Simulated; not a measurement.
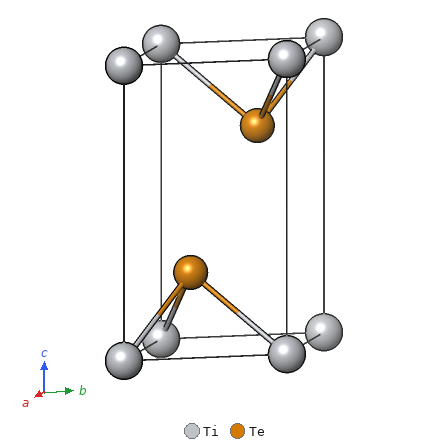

System: TiTe₂, space group P-3m1 (No. 164). The picture shows the conventional cell.

The given structure:
```cif
data_structure
_symmetry_space_group_name_H-M 'P 1'
_symmetry_Int_Tables_number 1
_cell_length_a 3.6961
_cell_length_b 3.6961
_cell_length_c 6.4445
_cell_angle_alpha 90.000
_cell_angle_beta 90.000
_cell_angle_gamma 120.000
_cell_volume 76.25
loop_
_atom_site_label
_atom_site_type_symbol
_atom_site_fract_x
_atom_site_fract_y
_atom_site_fract_z
_atom_site_occupancy
Ti1 Ti 0.00000 0.00000 0.00000 1
Te1 Te 0.66667 0.33333 0.26734 1
Te2 Te 0.33333 0.66667 0.73266 1
```

One of the inputs:
```
crystal:
  lattice:
    - [3.777, 0.0, 0.0]
    - [-1.8885, 3.2709779501, 0.0]
    - [0.0, 0.0, 6.498]
  atoms:
    - { symbol: Ti, position: [0.0, 0.0, 0.0] }
    - { symbol: Te, position: [0.6666666667, 0.3333333333, 0.2628] }
    - { symbol: Te, position: [0.3333333333, 0.6666666667, 0.7372] }
basis:
  ecutwfc: 420
kpoints:
  mp_grid: { grid: [12, 12, 8] }
hamiltonian:
  xc: pbesol
scf:
  occupations: { method: gaussian, width: 0.1 }
output:
  forces: true
  stress: true
  eigenvalues: true
  write_density: true
  write_potential: true
  elf: true
  volumetric_format: npy
relax:
  adjacent_minimum: "off"
  f_tol: 0.005
  max_steps: 80
  cell: { stress_tol: 0.05 }
```

Run as:
```bash
dft run input.yaml --threads 1 --pin off --max-ram 2560MiB --backend cpu --events-out ev --progress --plain --runs-dir out
```

How it was computed, with an electronic-structure code: third-order Birch-Murnaghan fit to density functional energies at scaled volumes of the given relaxed cell, shape and atoms relaxed at each volume (as far as symmetry leaves them free); energies count from the fitted minimum; plane waves with PAW datasets, Γ-centred k mesh. Level: PBEsol, no spin polarisation.

wave cutoff 420 eV; k mesh 12×12×8; occupations Gaussian; smearing width 0.1 eV.

What does the calculation give for the energy above the minimum and pressure against volume? The volume takes the values 23.890, 24.653, 25.415, 26.178, 26.940 Å³/atom.

A third-order Birch–Murnaghan fit gives V0 = 25.41 Å³/atom, B0 = 34.9 GPa. The energy above the minimum is 12.4 meV/atom at volume 23.890 Å³/atom and 8.0 meV/atom at 26.940 Å³/atom; the lowest computed point is at volume 25.415 Å³/atom (0.0 meV/atom). The pressure falls from 2.84 GPa at volume 23.890 Å³/atom to −1.56 GPa at 26.940 Å³/atom, and changes sign near 25.41 Å³/atom. The solid is metallic at every point.

```csv
volume (Å³/atom),energy above the minimum (meV/atom),pressure (GPa)
23.890,12.4,2.84
24.653,2.8,1.21
25.415,0.0,-0.01
26.178,2.3,-0.95
26.940,8.0,-1.56
```

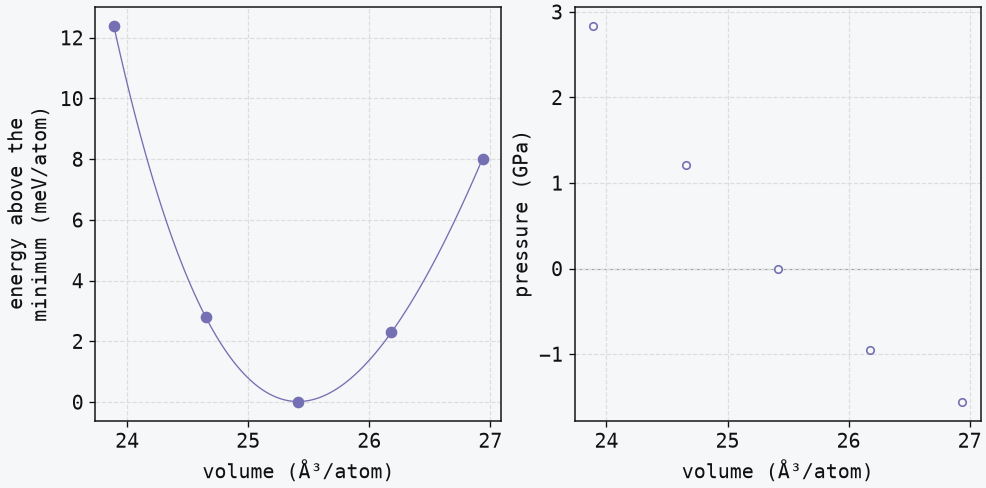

Caveats: pressure derivative unusual.

Wall-clock times with 3 atoms in the input, where recorded: PBEsol fixed-volume relaxation (4 runs), 63 to 72 s each on one thread of Arm Neoverse V1; PBEsol cell relaxation, 97 s on one thread of Intel Xeon Platinum 8375C (Ice Lake). The times give a sense of scale, and aren't a controlled comparison. The hosts were shared, so the times are rough. The program was a development build.
